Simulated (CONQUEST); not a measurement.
**Energy of CsH along an even scaling of the cell**

System: CsH (Pm-3m, 2 atoms in the cell).
Method: Kohn-Sham DFT of a periodic cell, PBE, PseudoDojo NC PBE, no spin polarisation (CONQUEST 1.3).

The 7 runs differ only in the geometry, by an even scaling of the cell at fixed fractional positions. The structure derives from a Materials Project entry.

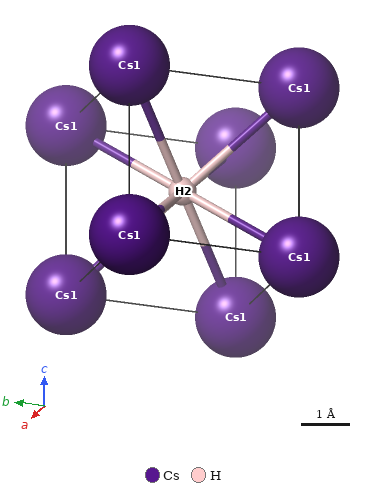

Figure 1. The structure of run 4 (ball-and-stick view of the cell of the calculation, seen at an oblique angle; atoms are numbered from 1 in the order of the input).

**Input of run 4**
```
IO.Title CsH
IO.Coordinates coords.dat
IO.FractionalAtomicCoords T
IO.Iprint 2
IO.Iprint_init 1
General.NumberOfSpecies 2
General.PseudopotentialType hamann
AtomMove.TypeOfRun static
AtomMove.FullStress T
Grid.PointsAlongX 36
Grid.PointsAlongY 36
Grid.PointsAlongZ 36
DM.SolutionMethod diagon
Diag.MPMesh T
Diag.GammaCentred T
Diag.MPMeshX 7
Diag.MPMeshY 7
Diag.MPMeshZ 7
Diag.kT 0.00183747
minE.SCTolerance 1e-6
SC.MaxIters 100
IO.AtomChargeOutput T
%block ChemicalSpeciesLabel
1 132.910 Cs
2 1.010 H
%endblock
```

Command:
```bash
Conquest
```

Lattice vectors (Å) and fractional positions of run 4:
```
   3.818409    0.000000    0.000000
   0.000000    3.818409    0.000000
   0.000000    0.000000    3.818409
Cs  0.000000  0.000000  0.000000
H   0.500000  0.500000  0.500000
```

Run 6 has the same physical settings and fractional positions; its lattice vectors (Å) are:
```
   3.868657    0.000000    0.000000
   0.000000    3.868657    0.000000
   0.000000    0.000000    3.868657
```

**Results, with one run withheld**

```tsv
run	volume per atom (Å³)	free energy per atom, from the lowest run given (meV)	pressure (GPa)	gap on the mesh (eV)
1	26.166	15.00	1.85	3.10
2	26.723	9.51	1.35	3.10
3	27.280	5.56	1.01	3.04
4	27.837	2.60	0.71	2.99
5	28.393	0.77	0.37	2.93
6	28.950	?	?	?
7	29.507	0.00	−0.12	2.83
```

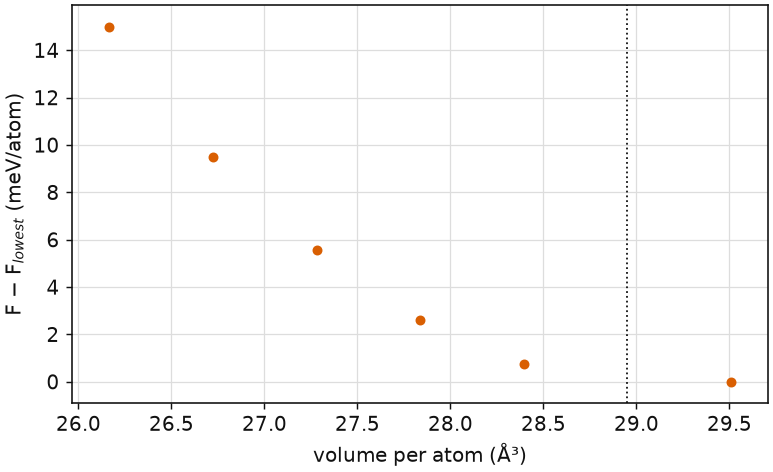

Figure 2. Free energy per atom of the runs given; the dotted line marks run 6.

Estimate the energy of run 6 from the others.

A cubic polynomial in V^(−2/3) (the Birch–Murnaghan form), fitted to the 6 runs given, misses them by at most 0.07 meV per atom. With x = V^(−2/3) − 0.10946 Å⁻², it reads F = 3.6283 + 1885.1 x + 2.3727e+05 x² + 2.5428e+05 x³ (meV per atom). At run 6 it gives −0.05 meV per atom, and the run itself gives −0.06. The slope of the fit gives a pressure −dF/dV of 0.11 GPa there, and the run prints 0.17 GPa. The two needn't agree exactly: the fit is approximate, and the printed stress carries an error of its own. The fit has its minimum at 29.198 Å³ per atom, where V d²F/dV² gives 12.7 GPa: the bulk modulus at this level, since symmetry fixes the shape and the positions. The gap on the mesh lies between 2.83 eV (run 7) and 3.10 eV (run 2); run 6 has 2.88 eV. These are gaps of this functional on this mesh, which can miss the band edges; they aren't the measured gap.

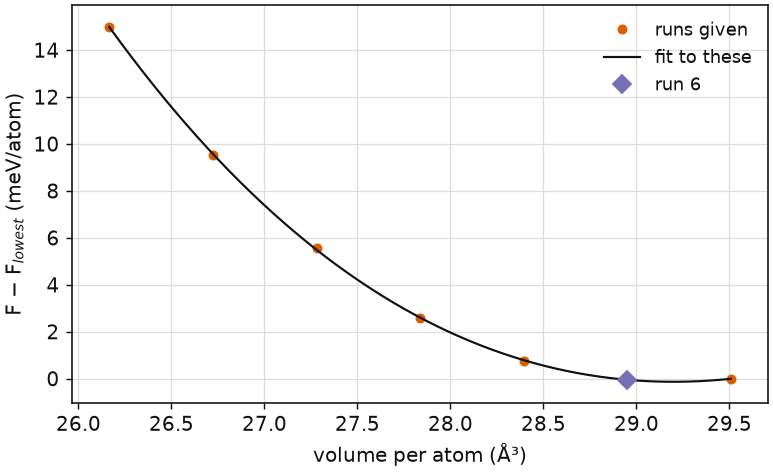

Figure 3. The fit and the withheld run.

**Some lines of the output (run 6)**
```
[...]
      Using Fermi-Dirac smearing
          DFT Total Energy                 :       -23.934358449936379 Ha
          DFT Total Energy                 :       -23.960407750747734 Ha
          DFT Total Energy                 :       -23.960748301627355 Ha
          DFT Total Energy                 :       -23.960754745154830 Ha
          DFT Total Energy                 :       -23.960755762828541 Ha
          DFT Total Energy                 :       -23.960755799394327 Ha
          DFT Total Energy                 :       -23.960755800241117 Ha
      |* DFT total energy        =       -23.960755800241117 Ha
    force: Average pressure:      0.17299206 GPa
```

Notes: Also noted for this run: readDiagInfo: matrix size is a prime number 19; readDiagInfo: prime: set block_size_c = block_size_r = 1. With a small basis of atomic orbitals these values can differ much from converged plane-wave results.

Time and hardware: 7 timed runs behind this (PBE equation of state) took 27 to 34 s of wall time each (median 31 s), on one thread of AMD EPYC 9R45 (Zen 5). The hosts were shared, so the times are rough.
